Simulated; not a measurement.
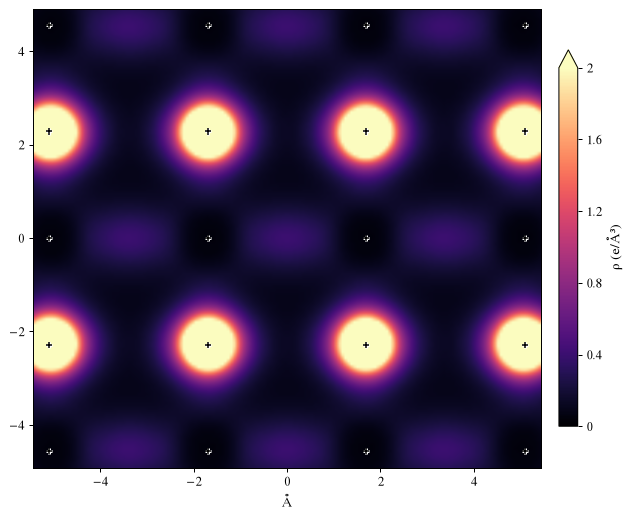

The valence electron density on a plane through atoms (crosses mark nuclei in the plane).

Level of theory: DFT PBE, scalar-relativistic, plane waves, PAW.

Candidates:
A. AlP, a = 3.89 Å, b = 3.89 Å, c = 6.74 Å, α = 73.22°, β = 73.22°, γ = 60.00°. Space group F-43m; PAW files of the earlier set (soft_1).
B. C, a = 4.27 Å, b = 2.47 Å, c = 17.20 Å, α = 90.00°, β = 92.37°, γ = 90.00°. Space group C2/m; PAW files of the earlier set (soft_1).
C. AlN, a = 3.40 Å, b = 3.40 Å, c = 4.56 Å, α = 90.00°, β = 90.00°, γ = 120.00°. Space group P6₃/mmc; a cell that goes back to a database of computed crystals (as listed there, or changed since), not necessarily the ambient phase; computed pressure about −19 GPa in this cell; PAW files of the earlier set (soft_1).

### Which candidate gave the map?

Candidate C: AlN on the (100) plane of the conventional cell, which holds Al and N.

Cost: 3 timed runs behind this (PBE single point; inputs of 4 to 8 atoms) took 5.3 to 57 s of wall time each, on 1 to 4 threads of Arm Neoverse N1. The hosts were shared, and the program was a development build.
